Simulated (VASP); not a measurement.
System: BaLiF₃, space group Pm-3m (No. 221).

The given structure:
```yaml
crystal:
  lattice:
    - [3.90212, 0.00000, 0.00000]
    - [0.00000, 3.90212, 0.00000]
    - [0.00000, 0.00000, 3.90212]
  atoms:
    - { symbol: Ba, position: [0.00000, 0.00000, 0.00000] }
    - { symbol: F, position: [0.50000, 0.00000, 0.50000] }
    - { symbol: F, position: [0.50000, 0.50000, 0.00000] }
    - { symbol: F, position: [0.00000, 0.50000, 0.50000] }
    - { symbol: Li, position: [0.50000, 0.50000, 0.50000] }
```

Calculation (VASP 6.6.1): plane-wave DFT, no spin polarisation; energies at scaled volumes of the given cell, shape and fractions fixed, counted from the fit's minimum, third-order Birch-Murnaghan fit. Level: LDA.

```
       setting                                 value
        k mesh                                 6×6×6
   occupations                              Gaussian
smearing width                               0.02 eV
    potentials  VASP PAW LDA potentials, recommended
   wave cutoff                                520 eV
```

What does the calculation give for the energy and pressure against volume? The volume takes the values 11.41, 11.65, 11.88, 12.12, 12.36 Å³/atom.

A third-order Birch–Murnaghan fit gives V0 = 11.96 Å³/atom, B0 = 92.1 GPa and B′ = 5.5. The energy is 8.00 meV/atom at volume 11.41 Å³/atom and 3.62 meV/atom at 12.36 Å³/atom; the lowest computed point is at volume 11.88 Å³/atom (0.11 meV/atom). The pressure falls from 4.51 GPa at volume 11.41 Å³/atom to −3.12 GPa at 12.36 Å³/atom, and changes sign near 11.92 Å³/atom.

| volume (Å³/atom) | energy (meV/atom) | pressure (GPa) |
| --- | --- | --- |
| 11.41 | 8.00 | 4.51 |
| 11.65 | 2.47 | 2.26 |
| 11.88 | 0.11 | 0.26 |
| 12.12 | 0.64 | −1.52 |
| 12.36 | 3.62 | −3.12 |

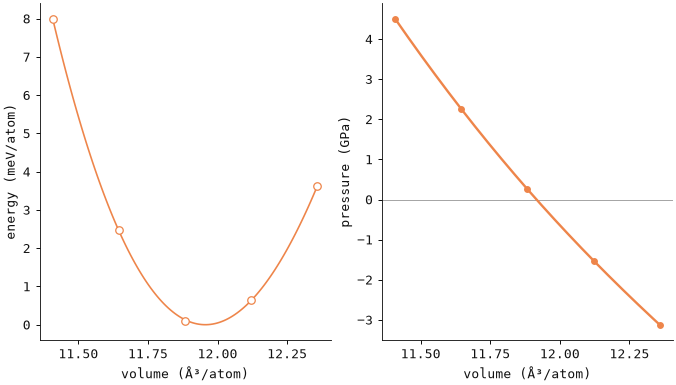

Run times: 6 timed runs behind this (LDA equation of state; inputs of 5 atoms) took 9.7 to 52 s of wall time each (median 10 s), on 2 MPI ranks of Intel Xeon Platinum 8488C (Sapphire Rapids). Launch command: `mpirun -np 2 vasp_std > vasp.out`. The hosts were shared, so the times are rough.
